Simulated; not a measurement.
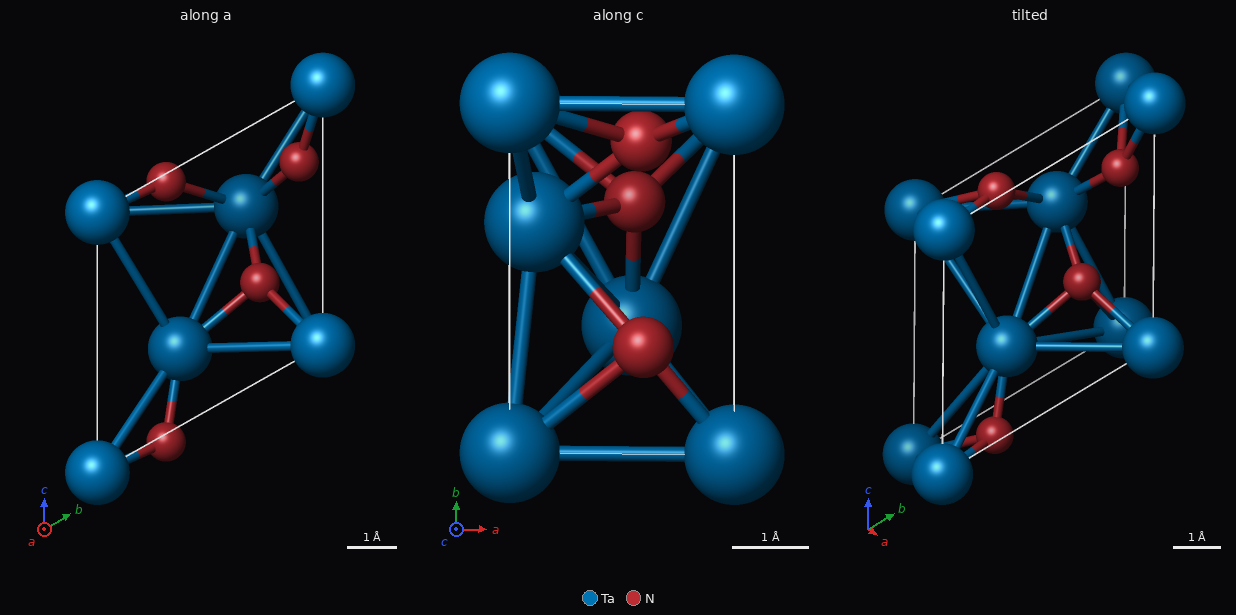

Structure drawing (ball-and-stick), viewed along the a axis, along the c axis and slightly off an axis. Lines trace the edges of the unit cell. Some atoms of the next cells are drawn as well. Cell: a = 2.958 Å, b = 5.294 Å, c = 5.324 Å, α = 60.53°, β = 88.10°, γ = 89.49°.

What is this?

The solid is TaN. The atoms as placed leave only P1. Counting shared atoms by their share gives 3 Ta, 3 N, or 6 atoms.

Origin of the cell: a structure as deposited in the Crystallography Open Database. The cell was then strained or its atoms displaced on purpose. The program was used for an electronic-structure calculation on it.

At this level of theory the run's own cell isn't at rest (stretched, at -7 GPa and force components up to 4.9 eV/Å), so its distances can differ from those at equilibrium, the more so the softer the solid.

Time and hardware: the PBEsol single point behind this (6 atoms in its input) took 83 s (wall time) on 2 threads of Intel Xeon Platinum 8259CL (Skylake/Cascade Lake), with a peak memory of 1.6 GiB. The host was shared, so the time is rough. The program was a development build.
